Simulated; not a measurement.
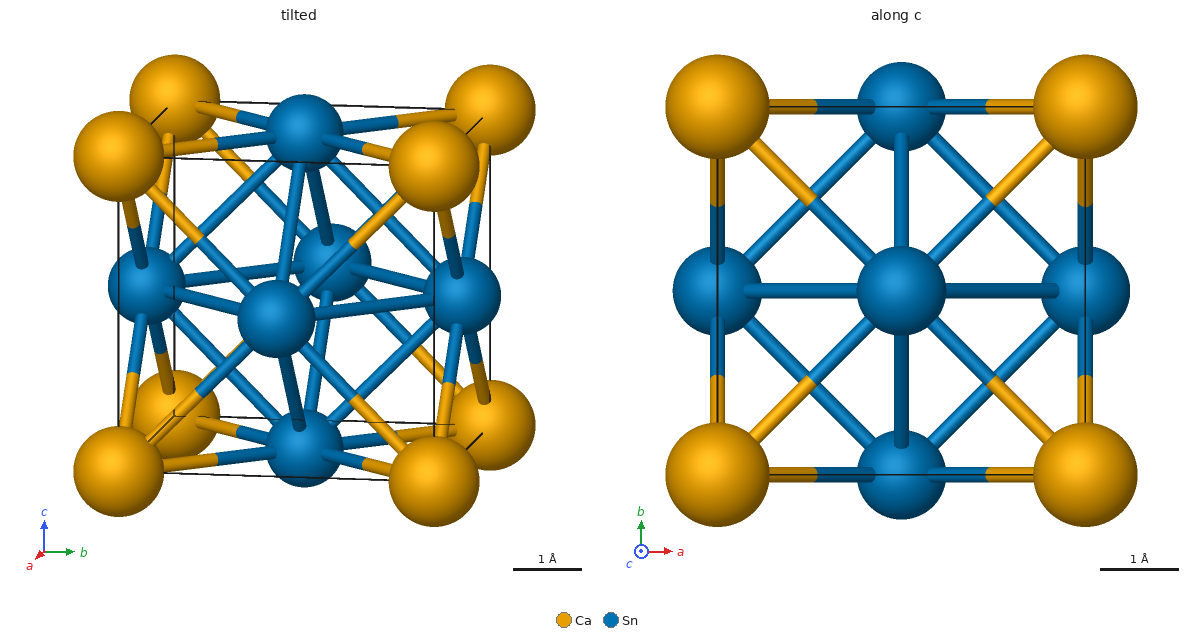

The image is a ball-and-stick drawing of a crystal, viewed slightly off an axis and along the c axis. The frame is the conventional unit cell; atoms at its boundary are shown with their periodic copies.

CaSn$_{3}$, Cu₃Au (L1₂) type, space group Pm-3m (No. 221), a = 4.774 Å, b = 4.774 Å, c = 4.774 Å, α = 90.00°, β = 90.00°, γ = 90.00°. It derives from a structure as deposited in the Crystallography Open Database. Earlier steps of the study may have refined or changed the cell and positions. It was run through an electronic-structure code as a DFT input.

This one geometry was computed with an electronic-structure code (DFT, plane waves, PAW) at four levels of theory: r2SCAN, PBE with spin-orbit coupling, PBEsol and PBE.

**Which level gives the highest pressure at this volume, and what does that say about its equilibrium volume?**

Highest: PBE with spin-orbit coupling (0.0 GPa) and PBE (0.0 GPa), which points to the largest equilibrium volume. Lowest, with the smallest volume: PBEsol (-2.5 GPa). Levels within 0.5 GPa of each other can't be told apart.

**How does the band gap change with the level of theory?**

All levels give a metal.

**Collect the results in a table.**

| level | cutoff (eV) | k-mesh of the run's cell | gap (eV) | pressure (GPa) |
| --- | --- | --- | --- | --- |
| r2SCAN | 500 | 10×10×10 | metal | -1.1 |
| PBE with spin-orbit coupling | 420 | 10×10×10 | metal | 0.0 |
| PBEsol | 420 | 10×10×10 | metal | -2.5 |
| PBE | 420 | 10×10×10 | metal | 0.0 |

Gaps are taken on the k-mesh, the band path or extra points of each run.

Wall time of the runs with 4 atoms in the input: PBE single point, 38 s; PBEsol single point, 39 s; r2SCAN single point, 74 s; PBE single point with spin-orbit coupling, 2.9 min. They ran on one thread (processor not recorded). The times give a sense of scale, and aren't a controlled comparison. The program was a development build.
